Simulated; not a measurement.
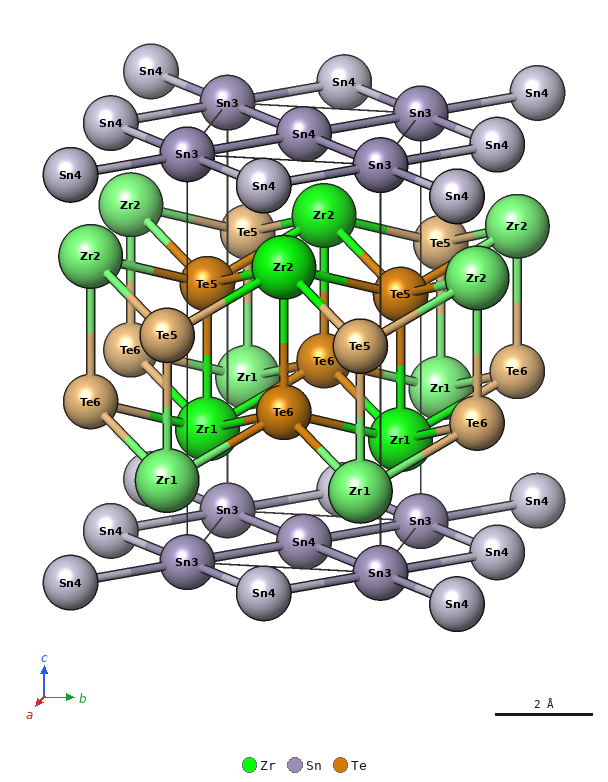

**Figure 1.** The structure (ball-and-stick view of the cell of the calculation, seen slightly off an axis; neighbours outside the cell are drawn fainter; atoms are numbered from 1 in the order of the input). An atom can appear more than once, as a periodic image.

## What a change does: single-point calculation on ZrSnTe

System: ZrSnTe (P4/nmm, 6 atoms in the cell).
Method of run A: DFT r2SCAN, scalar-relativistic, plane waves, PAW, no spin polarisation.

The structure derives from a Materials Project entry. Text and figures count atoms from 1; the logs count them from 0 in places.

## Input, run A
```yaml
crystal:
  lattice:
    - [4.09707926, 0.0, 0.0]
    - [0.0, 4.09707926, 0.0]
    - [0.0, 0.0, 8.78583658]
  atoms:
    - { symbol: Zr, position: [0.5, 0.0, 0.26356537] }
    - { symbol: Zr, position: [0.0, 0.5, 0.73643463] }
    - { symbol: Sn, position: [0.0, 0.0, 0.0] }
    - { symbol: Sn, position: [0.5, 0.5, 0.0] }
    - { symbol: Te, position: [0.5, 0.0, 0.61941346] }
    - { symbol: Te, position: [0.0, 0.5, 0.38058654] }
basis:
  ecutwfc: 500
kpoints:
  mp_grid: { grid: [10, 10, 4] }
hamiltonian:
  xc: r2scan
scf:
  occupations: { method: gaussian, width: 0.1 }
output:
  forces: true
  stress: true
  eigenvalues: true
  populations: true
```

Launched with:
```bash
dft run input.yaml --threads 2 --pin off --max-ram 5120MiB --backend cpu --events-out ev --progress --plain --runs-dir out
```

Hardware: 2 threads of Oxide Virtual Turin-like (Zen 5), 32 GiB of memory available, shared host.

## Output, shortened to warnings, some set-up lines, iterations and results (run A)
```
Basis set: ecut = 500 eV, 3801 PW (Γ), exchange–correlation on 120×120×288 points (64 copies of the dense FFT grid, shifted against one another)
Symmetry: 16 space group operations
k-points: 63 of 400
Initial density: superposition of atomic densities (neutral atoms: chi_scale 0, normalization atom), corrected by the library's trained network
[...]
SCF iter   1: F=—  HF=-34461.566463 eV  |F-HF|=—  |Δ(HF+E_count)|=         —  Δρ=7.59e-3  dr2=1.42e-1  dr2_τ=2.01e-2  ethr=1.77e-3  ⟨swp⟩=7.8  Hψ=12553  notcnv=0
SCF iter   2: F=—  HF=-34461.683078 eV  |F-HF|=—  |Δ(HF+E_count)|=   1.17e-1  Δρ=4.47e-3  dr2=4.37e-2  dr2_τ=1.51e-3  ethr=1.69e-4  ⟨swp⟩=2.0  Hψ=5067  notcnv=0  defer=132
SCF iter   3: F=—  HF=-34461.684250 eV  |F-HF|=—  |Δ(HF+E_count)|=   1.17e-3  Δρ=9.43e-4  dr2=2.71e-3  dr2_τ=1.02e-4  ethr=5.20e-5  ⟨swp⟩=2.0  Hψ=5944  notcnv=0  defer=132
SCF iter   4: F=—  HF=-34461.684596 eV  |F-HF|=—  |Δ(HF+E_count)|=   3.46e-4  Δρ=3.73e-4  dr2=6.99e-4  dr2_τ=1.56e-5  ethr=3.22e-6  ⟨swp⟩=2.1  Hψ=4524  notcnv=0  defer=132
SCF iter   5: F=—  HF=-34461.684654 eV  |F-HF|=—  |Δ(HF+E_count)|=   5.82e-5  Δρ=1.10e-4  dr2=7.94e-5  dr2_τ=6.11e-7  ethr=8.32e-7  ⟨swp⟩=2.0  Hψ=3708  notcnv=0  defer=132
SCF iter   6: F=—  HF=-34461.684663 eV  |F-HF|=—  |Δ(HF+E_count)|=   9.22e-6  Δρ=5.62e-5  dr2=1.10e-5  dr2_τ=2.08e-7  ethr=9.45e-8  ⟨swp⟩=2.0  Hψ=3930  notcnv=0  defer=132
SCF iter   7: F=—  HF=-34461.684665 eV  |F-HF|=—  |Δ(HF+E_count)|=   1.53e-6  Δρ=1.90e-5  dr2=9.83e-7  dr2_τ=2.10e-8  ethr=1.31e-8  ⟨swp⟩=2.0  Hψ=3963  notcnv=0  defer=132
SCF iter   8: F=-34461.684665 eV  HF=-34461.684665 eV  |F-HF|=8.00e-10  |Δ(HF+E_count)|=   2.69e-7  Δρ=3.90e-6  dr2=4.10e-8  dr2_τ=3.87e-10  ethr=1.19e-10  ⟨swp⟩=9.7  …
SCF 1 converged in 8 iterations: F = -34461.684665 eV  dr2 = 4.10e-8
SCF converged after 8 iterations
Free energy (F): -34461.684665 eV
Harris-Foulkes:  -34461.684665 eV  (|F-HF|=8.00e-10)
Internal energy: -34461.678407 eV  (E = F + TS)
E sigma→0 (E₀):  -34461.681536 eV
Entropy (-TS):   -0.006258 eV (-1.043 meV/atom)
Fermi energy:    13.411879 eV
--- Per-component energies (eV) ---
  E_band       = -783.657135
  E_kinetic    = 1401.490565
  E_local      = -4848.876630  (includes V_loc(G=0)·N_el)
  E_nonlocal   = -525.585940
  E_hartree    = 2838.106498
  E_xc         = -1292.602893
  E_vxc        = -855.892661  (∫ρ·V_xc dr)
  E_paw        = -23639.239814  (= ΣΔE_a)
  E_vpaw       = -1682.081129  (= ΣTr[D̂ρ^β])
  E_aug_tail   = -0.000056  (compensation charges beyond the density's cutoff)
  E_vtau       = 51.074093  (kinetic-family band-sum trace: ∫τ·v_τ [+ j·A + Jᵃ·Aᵃ] dr)
  E_ewald      = -8396.681004
  E_core_change = 1.710867  (= ΣΔE_core)
  E_smearing   = -0.006258  (= −TS)
  E_closure    = -0.000000  (closes the sum)
  Σ components = -34461.684665   (vs F -34461.684665, Δ=0.00e0)
--- Forces (eV/Å), atoms counted from 1 ---
  atom   1  Zr    -0.00000000     0.00000000     0.01184639
  atom   2  Zr     0.00000000     0.00000000    -0.01184639
  atom   3  Sn     0.00000000     0.00000000    -0.00000000
  atom   4  Sn    -0.00000000     0.00000000     0.00000000
  atom   5  Te     0.00000000     0.00000000     0.03307647
  atom   6  Te    -0.00000000     0.00000000    -0.03307647
  max |Σ_I F_I| component: 6.94e-18 eV/Å
--- Stress (GPa, compression-positive) ---
       -0.199076      -0.000000      -0.000000
       -0.000000      -0.199076      -0.000000
       -0.000000      -0.000000       0.068587
  P = ⅓ Tr σ = -0.1099 GPa (-1.099 kbar)
--- Löwdin populations: 6 sites ---
  site symbol       q [e]
     0     Zr     11.6000
     1     Zr     11.6000
     2     Sn     14.1259
     3     Sn     14.1259
     4     Te     16.1348
     5     Te     16.1348
  spilling = 0.003314 (of n_electrons = 84.000000)
```

The input of run B differs as follows (lines with − go, lines with + come):
```diff
-  mp_grid: { grid: [10, 10, 4] }
+  mp_grid: { grid: [4, 4, 2] }
-  populations: true
```

How does run B compare with run A?

The free energy of run B is 0.8 meV per atom lower, which measures how much it depends on this numerical setting. A gap of 0.63 eV opens on the mesh, where run A has none. Between meshes this is a matter of sampling: the true gap is no larger than the smaller value. The pressure goes from −0.11 to 0.05 GPa. The largest force goes from 0.033 to 0.127 eV/Å. The SCF takes 7 iterations against 8. The irreducible k-points go from 63 to 12. On the same kind of shared host run B took about 0.2 times as long.

## Output, shortened to warnings, some set-up lines, iterations and results (run B)
```
Basis set: ecut = 500 eV, 3801 PW (Γ), exchange–correlation on 120×120×288 points (64 copies of the dense FFT grid, shifted against one another)
Symmetry: 16 space group operations
k-points: 12 of 32
Initial density: superposition of atomic densities (neutral atoms: chi_scale 0, normalization atom), corrected by the library's trained network
[...]
SCF iter   1: F=—  HF=-34461.571187 eV  |F-HF|=—  |Δ(HF+E_count)|=         —  Δρ=8.19e-3  dr2=1.76e-1  dr2_τ=2.12e-2  ethr=1.77e-3  ⟨swp⟩=7.4  Hψ=2354  notcnv=0
SCF iter   2: F=—  HF=-34461.681860 eV  |F-HF|=—  |Δ(HF+E_count)|=   1.11e-1  Δρ=3.99e-3  dr2=2.12e-2  dr2_τ=3.12e-3  ethr=2.10e-4  ⟨swp⟩=2.2  Hψ=1005  notcnv=0  defer=27
SCF iter   3: F=—  HF=-34461.687659 eV  |F-HF|=—  |Δ(HF+E_count)|=   5.80e-3  Δρ=1.49e-3  dr2=1.66e-3  dr2_τ=9.32e-5  ethr=2.53e-5  ⟨swp⟩=2.0  Hψ=1089  notcnv=0  defer=15
SCF iter   4: F=—  HF=-34461.689164 eV  |F-HF|=—  |Δ(HF+E_count)|=   1.50e-3  Δρ=3.34e-4  dr2=1.31e-4  dr2_τ=8.87e-6  ethr=1.98e-6  ⟨swp⟩=2.0  Hψ=897  notcnv=0  defer=15
SCF iter   5: F=—  HF=-34461.689304 eV  |F-HF|=—  |Δ(HF+E_count)|=   1.40e-4  Δρ=7.26e-5  dr2=8.73e-6  dr2_τ=3.05e-7  ethr=1.55e-7  ⟨swp⟩=2.0  Hψ=917  notcnv=0  defer=15
SCF iter   6: F=—  HF=-34461.689318 eV  |F-HF|=—  |Δ(HF+E_count)|=   1.40e-5  Δρ=2.39e-5  dr2=9.29e-7  dr2_τ=2.13e-8  ethr=1.04e-8  ⟨swp⟩=2.0  Hψ=1090  notcnv=0  defer=15
SCF iter   7: F=-34461.689319 eV  HF=-34461.689319 eV  |F-HF|=4.19e-8  |Δ(HF+E_count)|=   8.09e-7  Δρ=6.34e-6  dr2=6.59e-8  dr2_τ=8.06e-10  ethr=1.19e-10  ⟨swp⟩=10.0  Hψ=2819 …
SCF 1 converged in 7 iterations: F = -34461.689319 eV  dr2 = 6.59e-8
SCF converged after 7 iterations
Free energy (F): -34461.689319 eV
Harris-Foulkes:  -34461.689319 eV  (|F-HF|=4.19e-8)
Internal energy: -34461.689319 eV  (E = F + TS)
E sigma→0 (E₀):  -34461.689319 eV
Entropy (-TS):   -0.000001 eV (-0.000 meV/atom)
Fermi energy:    13.310848 eV
--- Per-component energies (eV) ---
  E_band       = -783.250388
  E_kinetic    = 1401.626409
  E_local      = -4849.332080  (includes V_loc(G=0)·N_el)
  E_nonlocal   = -525.661388
  E_hartree    = 2838.512200
  E_xc         = -1292.714541
  E_vxc        = -856.005499  (∫ρ·V_xc dr)
  E_paw        = -23639.149726  (= ΣΔE_a)
  E_vpaw       = -1681.961247  (= ΣTr[D̂ρ^β])
  E_aug_tail   = -0.000056  (compensation charges beyond the density's cutoff)
  E_vtau       = 51.059965  (kinetic-family band-sum trace: ∫τ·v_τ [+ j·A + Jᵃ·Aᵃ] dr)
  E_ewald      = -8396.681004
  E_core_change = 1.710867  (= ΣΔE_core)
  E_smearing   = -0.000001  (= −TS)
  E_closure    = -0.000000  (closes the sum)
  Σ components = -34461.689319   (vs F -34461.689319, Δ=0.00e0)
--- Forces (eV/Å), atoms counted from 1 ---
  atom   1  Zr    -0.00000000     0.00000000    -0.12706353
  atom   2  Zr     0.00000000     0.00000000     0.12706353
  atom   3  Sn    -0.00000000     0.00000000    -0.00000000
  atom   4  Sn     0.00000000     0.00000000     0.00000000
  atom   5  Te     0.00000000     0.00000000     0.01646578
  atom   6  Te    -0.00000000     0.00000000    -0.01646578
  max |Σ_I F_I| component: 5.17e-26 eV/Å
--- Stress (GPa, compression-positive) ---
        0.382850      -0.000000      -0.000000
       -0.000000       0.382850      -0.000000
       -0.000000      -0.000000      -0.609928
  P = ⅓ Tr σ = 0.0519 GPa (0.519 kbar)
```

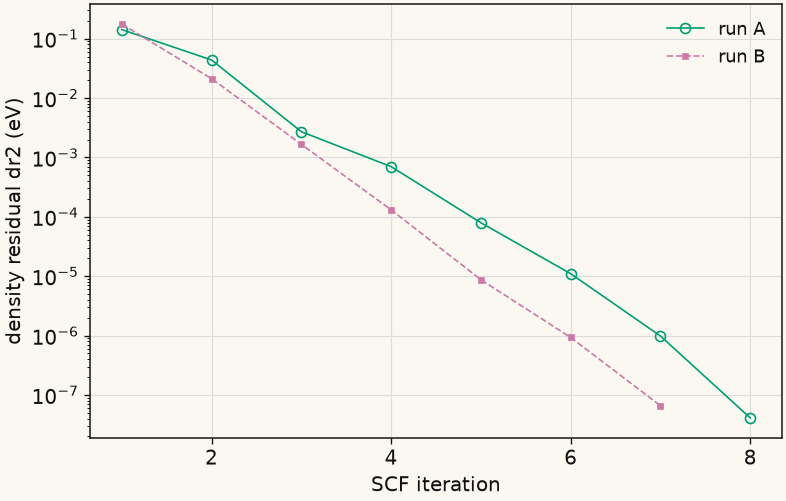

**Figure 2.** Convergence of the two runs: density residual dr2 against the SCF iteration. Run A takes 8 iterations in all, and run B takes 7.

## The two runs side by side

| quantity | run A | run B |
| --- | --- | --- |
| outcome | converged | converged |
| free energy per atom (eV) | −5743.6141 | −5743.6149 |
| energy per atom, smearing taken to zero (eV) | −5743.6136 | −5743.6149 |
| gap on the mesh (eV) | 0.00 | 0.63 |
| pressure (GPa) | −0.11 | 0.05 |
| largest force (eV/Å) | 0.033 | 0.127 |
| SCF iterations | 8 | 7 |
| irreducible k-points | 63 | 12 |
| plane waves at Γ | 3801 | 3801 |
| wall time (shared host) | 40 s | 8.1 s |
